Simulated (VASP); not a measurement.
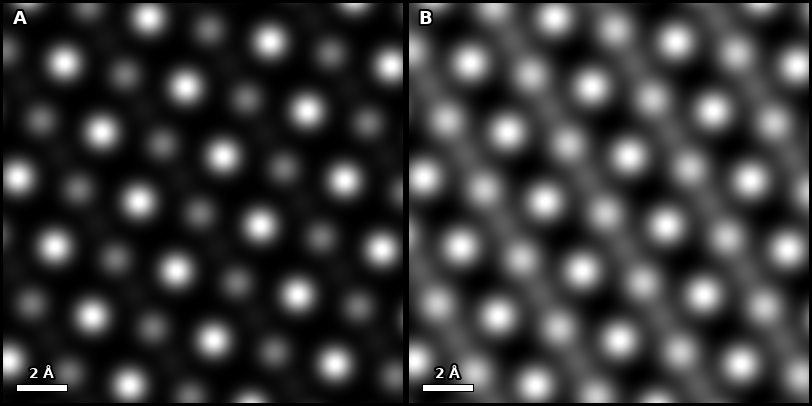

Two simulated images of the same area of CaCuO2 (P4/mmm, No. 123) along [100], with a probe of 1.09 Å. One is incoherent Z contrast (Z^1.8 per atom), the other the projected potential of neutral atoms blurred by the probe (iDPC-like, thin sample). Brightness is counted from the darkest point of the image. Structure: an entry of the Crystallography Open Database, as set up for an electronic-structure calculation.

Which panel is which, and how can one tell?

Answer. A is the Z-contrast image and B the potential image. The columns of 1 O per repeat reach about 9 % of the brightest peak (1 Cu + 1 O) in A but about 36 % in B, mainly since the potential grows much more slowly with atomic number.

Run time: the PBE single point behind this (4 atoms in its input) needed 32 s on one MPI rank of AMD EPYC 9R45 (Zen 5). The command was `mpirun -np 1 vasp_std > vasp.out`. The host was shared with other jobs.
